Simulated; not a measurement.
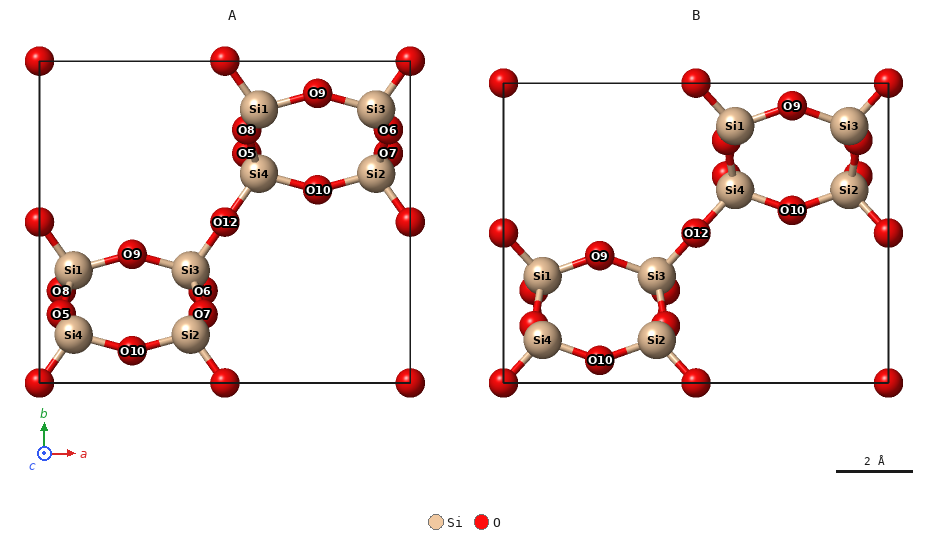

Two geometries of solid SiO2 (set up in Ima2), drawn at one scale. One is the start of a relaxation, the other its converged end. Style: ball-and-stick. Shown: the conventional cell (2 times the calculation's cell), along the c axis. Lengths and directions refer to the drawn axes.

Level of theory: DFT r2SCAN, scalar-relativistic, plane waves, PAW. Settings: plane-wave cutoff 500 eV; k-point mesh 6 × 6 × 6; occupations gaussian; smearing width 0.02 eV; no spin polarisation; cell and atoms relaxed; force threshold 0.005 eV/Å; at most 80 steps.

Which one is relaxed?

Structure A is the relaxed one. The largest moves relative to the cell, 0.31 Å, are those of O atoms. Largest moves by element: O 0.31 Å, Si 0.11 Å. Cell: a 10.217 → 9.841 Å (−3.7 %), b 7.958 → 8.542 Å (+7.3 %), c 4.957 → 5.103 Å (+3.0 %). Volume +6.5 %. Among the contacts that change: O–Si 1.613 → 1.601 Å, O–Si 1.623 → 1.613 Å. Among the angles between lasting bonds that change: Si–O–Si 146.3° → 157.3°, Si–O–Si 138.2° → 148.3°, Si–O–Si 135.3° → 144.0°. The space group stays Ima2 (No. 46). Over 7 accepted moves (9 points after the start) the energy falls by 9.6 meV per atom. Largest force component: 0.4 eV/Å at the start, 0.00053 eV/Å at the end. The pressure goes from −0.91 to 0.00 GPa. The line search rejected the trial step at point 7 of the run, counted from 0. The SCF was repeated once at an unchanged geometry on a basis and grid sized afresh for the cell, which shifted the energy by 0.2 meV per atom at most.

A run of the r2SCAN cell relaxation behind this (12 atoms in its input) took 8.7 min of wall time on 2 threads of Arm Neoverse V1, with a peak memory of 1.2 GiB. Command: `dft run input.yaml --threads 2 --pin off --max-ram 5120MiB --backend cpu --events-out ev --progress --plain --runs-dir out`. The host was shared with other jobs. The program was a development build.
